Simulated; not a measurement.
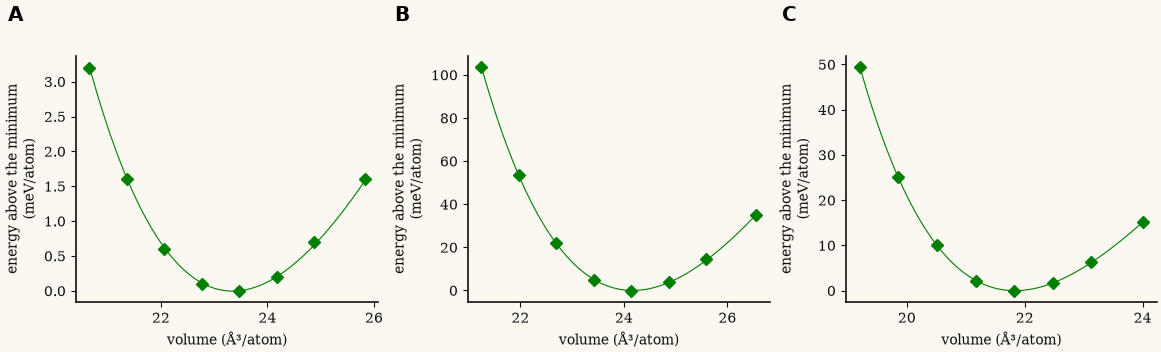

Each panel shows the energy above the minimum against volume for one of these solids: N, P6_3/mmc (No. 194); Te₂Pt, P-3m1 (No. 164); ZrS₂, P-3m1 (No. 164).

How it was computed, with an electronic-structure code: third-order Birch-Murnaghan fit to density functional energies at scaled volumes of the given relaxed cell, shape and atoms relaxed at each volume (as far as symmetry leaves them free); energies count from the fitted minimum; plane waves with PAW datasets, Γ-centred k mesh. Level: PBE with D3(BJ), no spin polarisation.

Which panel belongs to which solid?

A is N (energy above the minimum from 0.0 meV/atom to 3.2 meV/atom, V0 23.35 Å³/atom, B0 2.47 GPa); B is Te₂Pt (energy above the minimum from −0.3 meV/atom to 103.7 meV/atom, V0 24.17 Å³/atom, B0 64.1 GPa); C is ZrS₂ (energy above the minimum from −0.1 meV/atom to 49.4 meV/atom, V0 21.83 Å³/atom, B0 32.1 GPa).

For N, limits of the calculation: lies under the reference phase in this functional; odd k mesh can miss points on the zone edge.

For Te₂Pt, limits of the calculation: pressure derivative unusual.

For ZrS₂, limits of the calculation: a crossing between the sampled k points may be missed; odd k mesh can miss points on the zone edge; pressure derivative unusual.

Wall times with 3 to 4 atoms in the input, where recorded: PBE+D3(BJ) cell relaxation (3 runs), 6.2 to 63 s each; PBE+D3(BJ) fixed-volume relaxation (21 runs), 10 to 72 s each. They ran on one thread of Arm Neoverse V1 or Arm Neoverse V2. This isn't a like-for-like benchmark. The hosts were shared, so the times are rough. The program was a development build.
